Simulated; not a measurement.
**What a change does: single-point calculation on NiSi**

System: NiSi (4 atoms in the cell).
Method of the first run: Kohn-Sham DFT of a periodic cell, LDA, built-in PAW, spin-polarised.

The structure derives from a Materials Project entry. Text and figures count atoms from 1; the logs count them from 0 in places.

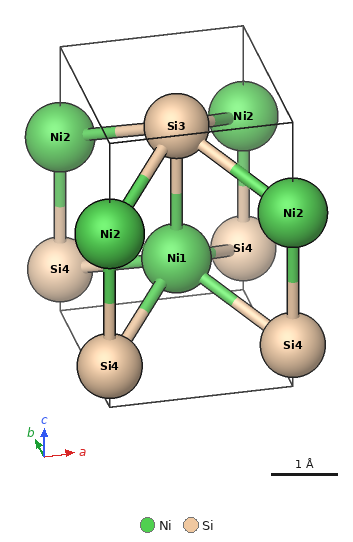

The input geometry (ball-and-stick view of the cell of the calculation, seen at an oblique angle; atoms are numbered from 1 in the order of the input). Near neighbours in the crystal (not all of them lie inside the picture): Ni has 6 Si at 2.29 to 2.32 Å; Si has 6 Ni at 2.29 to 2.32 Å.

### The input, the first run
```yaml
crystal:
  lattice:
    - [2.8826972597, 0.0, 0.0]
    - [0.0, 3.213361331, 0.0]
    - [0.0, 0.0, 4.5819618704]
  atoms:
    - { symbol: Ni, position: [0.5, 0.5, 0.34249559], spin: 1.0 }
    - { symbol: Ni, position: [0.0, 0.0, 0.65750441], spin: 1.0 }
    - { symbol: Si, position: [0.5, 0.5, 0.84314316] }
    - { symbol: Si, position: [0.0, 0.0, 0.15685684] }
hamiltonian:
  xc: lda
  pseudopotentials: { kind: paw }
magnetization:
  spin_polarized: true
kpoints:
  mp_grid: { grid: [9, 8, 6] }
scf:
  occupations: { method: fermi_dirac, width: 0.05 }
output:
  forces: true
  stress: true
  eigenvalues: true
```

Launched with:
```bash
dft run input.yaml --threads 2 --pin off --max-ram 5632MiB --backend cpu --events-out ev --progress --plain --runs-dir out
```

Hardware: 2 threads of Arm Neoverse V1, 24 GiB of memory available, shared host.

### Output, shortened to warnings, some set-up lines, iterations and results (the first run)
```
WARN: the starting moments were not kept: the SCF closed with an absolute magnetisation of 3.1e-7 μB, where they sum to 2 μB in size (2 sites). That is at most 0.1 of that sum. Measured as dr2_m measures the in/out step, that magnetisation stands 2.6e-14 eV from none, at or under the dr2_threshold of 1.0e-7 eV: it is no larger than a step whose dr2_m would equal this threshold. The system may …
Basis set: ecut = 420 eV, 825 PW (Γ)
Symmetry: 8 space group operations
k-points: 100 of 432
Initial density: superposition of atomic densities (chi_scale 0.1, normalization cell)
[...]
SCF iter   1: F=—  HF=-12763.803880 eV  |F-HF|=—  |Δ(HF+E_count)|=         —  Δρ=1.46e-1 (↑1.46e-1 ↓5.54e-2)  dr2=2.97e0  dr2_m=3.54e0  M=0.054 μB ∫|m|=0.188 μB  β_m=0.30  …
SCF iter   2: F=—  HF=-12762.640932 eV  |F-HF|=—  |Δ(HF+E_count)|=    1.16e0  Δρ=8.88e-2 (↑5.27e-2 ↓8.88e-2)  dr2=8.07e-1  dr2_m=1.83e0  M=0.047 μB ∫|m|=0.142 μB  β_m=0.41  …
SCF iter   3: F=—  HF=-12764.583459 eV  |F-HF|=—  |Δ(HF+E_count)|=    1.94e0  Δρ=5.43e-2 (↑3.43e-2 ↓5.43e-2)  dr2=4.69e-1  dr2_m=7.10e-1  M=0.034 μB ∫|m|=0.095 μB  β_m=0.71  …
SCF iter   4: F=—  HF=-12766.379356 eV  |F-HF|=—  |Δ(HF+E_count)|=    1.80e0  Δρ=2.84e-2 (↑2.42e-2 ↓2.84e-2)  dr2=1.07e0  dr2_m=1.82e-3  M=0.001 μB ∫|m|=0.011 μB  β_m=0.73  …
SCF iter   5: F=—  HF=-12766.224052 eV  |F-HF|=—  |Δ(HF+E_count)|=   1.55e-1  Δρ=6.68e-3 (↑6.22e-3 ↓6.68e-3)  dr2=3.23e-2  dr2_m=2.74e-5  M=-0.000 μB ∫|m|=0.001 μB  β_m=0.86  …
SCF iter   6: F=—  HF=-12766.235084 eV  |F-HF|=—  |Δ(HF+E_count)|=   1.10e-2  Δρ=1.83e-3 (↑1.16e-3 ↓1.83e-3)  dr2=3.81e-3  dr2_m=5.69e-5  M=0.001 μB ∫|m|=0.002 μB  β_m=0.84  …
SCF iter   7: F=—  HF=-12766.234295 eV  |F-HF|=—  |Δ(HF+E_count)|=   7.89e-4  Δρ=1.82e-4 (↑1.56e-4 ↓1.82e-4)  dr2=4.78e-5  dr2_m=3.22e-6  M=0.000 μB ∫|m|=0.000 μB  β_m=0.92  …
SCF iter   8: F=—  HF=-12766.234330 eV  |F-HF|=—  |Δ(HF+E_count)|=   3.46e-5  Δρ=9.12e-5 (↑9.12e-5 ↓6.78e-5)  dr2=8.34e-6  dr2_m=8.93e-8  M=0.000 μB ∫|m|=0.000 μB  β_m=0.95  …
SCF iter   9: F=—  HF=-12766.234332 eV  |F-HF|=—  |Δ(HF+E_count)|=   1.83e-6  Δρ=1.09e-5 (↑9.19e-6 ↓1.09e-5)  dr2=2.44e-7  dr2_m=8.31e-10  M=0.000 μB ∫|m|=0.000 μB  β_m=0.97  …
SCF iter  10: F=—  HF=-12766.234332 eV  |F-HF|=—  |Δ(HF+E_count)|=   3.30e-8  Δρ=1.19e-5 (↑1.19e-5 ↓1.18e-5)  dr2=1.96e-7  dr2_m=4.13e-12  M=0.000 μB ∫|m|=0.000 μB  β_m=0.99  …
SCF iter  11: F=—  HF=-12766.234332 eV  |F-HF|=—  |Δ(HF+E_count)|=   1.71e-8  Δρ=4.07e-6 (↑4.07e-6 ↓3.91e-6)  dr2=2.04e-8  dr2_m=2.92e-12  M=-0.000 μB ∫|m|=0.000 μB  β_m=0.82 …
SCF iter  12: F=-12766.234332 eV  HF=-12766.234332 eV  |F-HF|=2.97e-9  |Δ(HF+E_count)|=   2.03e-9  Δρ=1.52e-6 (↑1.50e-6 ↓1.52e-6)  dr2=3.04e-9  dr2_m=1.77e-13  M=-0.000 μB …
SCF 1 converged in 12 iterations: F = -12766.234332 eV  dr2 = 3.04e-9
WARN: the starting moments were not kept: the SCF closed with an absolute magnetisation of 3.1e-7 μB, where they sum to 2 μB in size (2 sites). That is at most 0.1 of that sum. Measured as dr2_m measures the in/out step, that magnetisation stands 2.6e-14 eV from none, at or under the dr2_threshold …
SCF converged after 12 iterations
Magnetization: -0.0000 μB (22.0000 up, 22.0000 down)
Absolute magnetization: 0.0000 μB (∫|ρ↑−ρ↓|, with the PAW one-centre terms)
Spin contamination: 0.0000 ħ² per cell (⟨S²⟩ above its minimum at these occupations)
Per-site moments (μB) at R_I (Å): [(-2.264555252027477e-8, 0.943805690087529), (-2.2645552985274037e-8, 0.9438056900875288), (-2.654795964309515e-8, 0.943805690087529), (-2.6547959295912066e-8, 0.9438056900875288)]
Free energy (F): -12766.234332 eV
Harris-Foulkes:  -12766.234332 eV  (|F-HF|=2.97e-9)
Internal energy: -12766.226324 eV  (E = F + TS)
E sigma→0 (E₀):  -12766.230328 eV
Entropy (-TS):   -0.008008 eV (-2.002 meV/atom)
Fermi energy:    17.318943 eV
--- Per-component energies (eV) ---
  E_band       = -551.545544
  E_kinetic    = 667.686223
  E_local      = -8697.112209  (includes V_loc(G=0)·N_el)
  E_nonlocal   = 1329.748978
  E_hartree    = 3766.442068
  E_xc         = -287.834433
  E_vxc        = -325.113110  (∫ρ·V_xc dr)
[...]
```

For the second run the input was changed thus:
```diff
-    - [2.8826972597, 0.0, 0.0]
-    - [0.0, 3.213361331, 0.0]
-    - [0.0, 0.0, 4.5819618704]
+    - [2.9622597754, 0.0, 0.0]
+    - [0.0, 3.3020501833, 0.0]
+    - [0.0, 0.0, 4.7084241314]
```

What does this change do to the results?

With the same functional and potentials, the second run lies 3.1 meV per atom higher. The pressure goes from 8.76 to −8.53 GPa. The largest force goes from 0.174 to 0.278 eV/Å. The volume per atom goes from 10.61 to 11.51 Å³. The cell is scaled evenly with the atoms at fixed fractional positions, so −ΔP/Δ ln V estimates the bulk modulus midway between the two volumes: about 210 GPa. The number of SCF iterations is the same. The plane waves at Γ go from 825 to 901.

### Output, shortened to warnings, some set-up lines, iterations and results (the second run)
```
WARN: the starting moments were not kept: the SCF closed with an absolute magnetisation of 1.0e-6 μB, where they sum to 2 μB in size (2 sites). That is at most 0.1 of that sum. Measured as dr2_m measures the in/out step, that magnetisation stands 8.0e-13 eV from none, at or under the dr2_threshold of 1.0e-7 eV: it is no larger than a step whose dr2_m would equal this threshold. The system may …
Basis set: ecut = 420 eV, 901 PW (Γ)
Symmetry: 8 space group operations
k-points: 100 of 432
Initial density: superposition of atomic densities (chi_scale 0.1, normalization cell)
[...]
SCF iter   1: F=—  HF=-12763.751598 eV  |F-HF|=—  |Δ(HF+E_count)|=         —  Δρ=1.27e-1 (↑1.27e-1 ↓6.18e-2)  dr2=1.74e0  dr2_m=3.47e0  M=0.065 μB ∫|m|=0.204 μB  β_m=0.30  …
SCF iter   2: F=—  HF=-12763.170574 eV  |F-HF|=—  |Δ(HF+E_count)|=   5.81e-1  Δρ=8.45e-2 (↑5.07e-2 ↓8.45e-2)  dr2=8.50e-1  dr2_m=1.82e0  M=0.054 μB ∫|m|=0.148 μB  β_m=0.47  …
SCF iter   3: F=—  HF=-12765.014274 eV  |F-HF|=—  |Δ(HF+E_count)|=    1.84e0  Δρ=4.91e-2 (↑3.03e-2 ↓4.91e-2)  dr2=5.01e-1  dr2_m=6.17e-1  M=0.028 μB ∫|m|=0.095 μB  β_m=0.73  …
SCF iter   4: F=—  HF=-12766.357834 eV  |F-HF|=—  |Δ(HF+E_count)|=    1.34e0  Δρ=2.46e-2 (↑2.21e-2 ↓2.46e-2)  dr2=9.47e-1  dr2_m=7.13e-4  M=0.001 μB ∫|m|=0.012 μB  β_m=0.73  …
SCF iter   5: F=—  HF=-12766.213666 eV  |F-HF|=—  |Δ(HF+E_count)|=   1.44e-1  Δρ=6.36e-3 (↑6.36e-3 ↓6.18e-3)  dr2=3.43e-2  dr2_m=7.12e-6  M=-0.000 μB ∫|m|=0.002 μB  β_m=0.86  …
SCF iter   6: F=—  HF=-12766.222521 eV  |F-HF|=—  |Δ(HF+E_count)|=   8.86e-3  Δρ=1.25e-3 (↑1.15e-3 ↓1.25e-3)  dr2=2.67e-3  dr2_m=5.31e-6  M=0.000 μB ∫|m|=0.001 μB  β_m=0.85  …
SCF iter   7: F=—  HF=-12766.222027 eV  |F-HF|=—  |Δ(HF+E_count)|=   4.94e-4  Δρ=1.29e-4 (↑1.27e-4 ↓1.29e-4)  dr2=4.24e-5  dr2_m=1.43e-7  M=0.000 μB ∫|m|=0.000 μB  β_m=0.93  …
SCF iter   8: F=—  HF=-12766.222064 eV  |F-HF|=—  |Δ(HF+E_count)|=   3.69e-5  Δρ=5.03e-5 (↑5.03e-5 ↓4.84e-5)  dr2=4.30e-6  dr2_m=7.61e-9  M=0.000 μB ∫|m|=0.000 μB  β_m=0.96  …
SCF iter   9: F=—  HF=-12766.222066 eV  |F-HF|=—  |Δ(HF+E_count)|=   1.29e-6  Δρ=1.68e-5 (↑1.49e-5 ↓1.68e-5)  dr2=4.79e-7  dr2_m=5.48e-10  M=0.000 μB ∫|m|=0.000 μB  β_m=0.97  …
SCF iter  10: F=—  HF=-12766.222066 eV  |F-HF|=—  |Δ(HF+E_count)|=   3.50e-8  Δρ=1.08e-5 (↑1.05e-5 ↓1.08e-5)  dr2=1.84e-7  dr2_m=8.97e-12  M=0.000 μB ∫|m|=0.000 μB  β_m=0.98  …
SCF iter  11: F=—  HF=-12766.222066 eV  |F-HF|=—  |Δ(HF+E_count)|=   1.12e-8  Δρ=3.90e-6 (↑3.90e-6 ↓3.81e-6)  dr2=2.09e-8  dr2_m=1.20e-12  M=-0.000 μB ∫|m|=0.000 μB  β_m=0.80 …
SCF iter  12: F=-12766.222065 eV  HF=-12766.222065 eV  |F-HF|=2.81e-9  |Δ(HF+E_count)|=   2.33e-9  Δρ=1.47e-6 (↑1.33e-6 ↓1.47e-6)  dr2=3.01e-9  dr2_m=2.38e-12  M=-0.000 μB …
SCF 1 converged in 12 iterations: F = -12766.222065 eV  dr2 = 3.01e-9
WARN: the starting moments were not kept: the SCF closed with an absolute magnetisation of 1.0e-6 μB, where they sum to 2 μB in size (2 sites). That is at most 0.1 of that sum. Measured as dr2_m measures the in/out step, that magnetisation stands 8.0e-13 eV from none, at or under the dr2_threshold …
SCF converged after 12 iterations
Magnetization: -0.0000 μB (22.0000 up, 22.0000 down)
Absolute magnetization: 0.0000 μB (∫|ρ↑−ρ↓|, with the PAW one-centre terms)
Spin contamination: 0.0000 ħ² per cell (⟨S²⟩ above its minimum at these occupations)
Per-site moments (μB) at R_I (Å): [(-2.7432429461023207e-7, 0.9698547504876572), (-2.74324294177779e-7, 0.969854750487657), (1.2488210405590325e-8, 0.9698547504876572), (1.2488210115875571e-8, 0.969854750487657)]
Free energy (F): -12766.222065 eV
Harris-Foulkes:  -12766.222065 eV  (|F-HF|=2.81e-9)
Internal energy: -12766.213589 eV  (E = F + TS)
E sigma→0 (E₀):  -12766.217827 eV
Entropy (-TS):   -0.008477 eV (-2.119 meV/atom)
Fermi energy:    15.641952 eV
--- Per-component energies (eV) ---
  E_band       = -610.346300
  E_kinetic    = 659.726366
  E_local      = -8926.296552  (includes V_loc(G=0)·N_el)
  E_nonlocal   = 1330.178255
  E_hartree    = 3854.234785
  E_xc         = -284.192647
  E_vxc        = -320.408028  (∫ρ·V_xc dr)
[...]
```

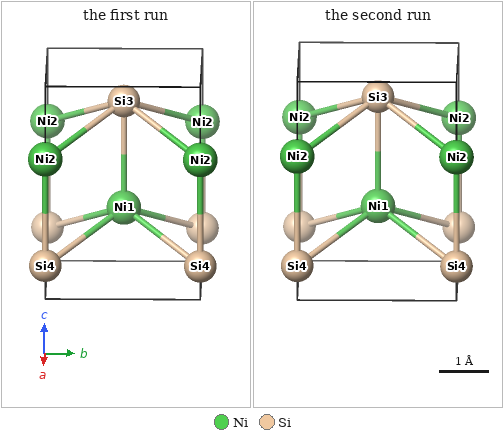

The two input geometries at one scale (ball-and-stick view of the cell of the calculation, seen at an oblique angle). The atoms keep their places relative to the cell (all moves are under 0.005 Å). The volume changes by +8.5 %, with a 2.883 → 2.962 Å (+2.8 %), b 3.213 → 3.302 Å (+2.8 %), c 4.582 → 4.708 Å (+2.8 %). Among the contacts that change: Ni1–Si4 2.320 → 2.384 Å, Ni1–Si3 2.294 → 2.357 Å.

### The two runs side by side

| quantity | the first run | the second run |
| --- | --- | --- |
| outcome | converged | converged |
| free energy per atom (eV) | −3191.5586 | −3191.5555 |
| energy per atom, smearing taken to zero (eV) | −3191.5576 | −3191.5545 |
| gap on the mesh (eV) | 0.00 | 0.00 |
| net moment of the cell (μB) | 0.00 | 0.00 |
| absolute moment of the cell (μB) | 0.00 | 0.00 |
| pressure (GPa) | 8.76 | −8.53 |
| volume per atom (Å³) | 10.61 | 11.51 |
| largest force (eV/Å) | 0.174 | 0.278 |
| SCF iterations | 12 | 12 |
| irreducible k-points | 100 | 100 |
| plane waves at Γ | 825 | 901 |
| wall time (shared host) | 10 s | 10 s |

For both runs: Warnings: some starting moments were not kept. For the first run: The cell is under a pressure of 8.8 GPa at this level, so it is not at its equilibrium volume. For the second run: The cell is under a tension of 8.5 GPa at this level, so it is not at its equilibrium volume.
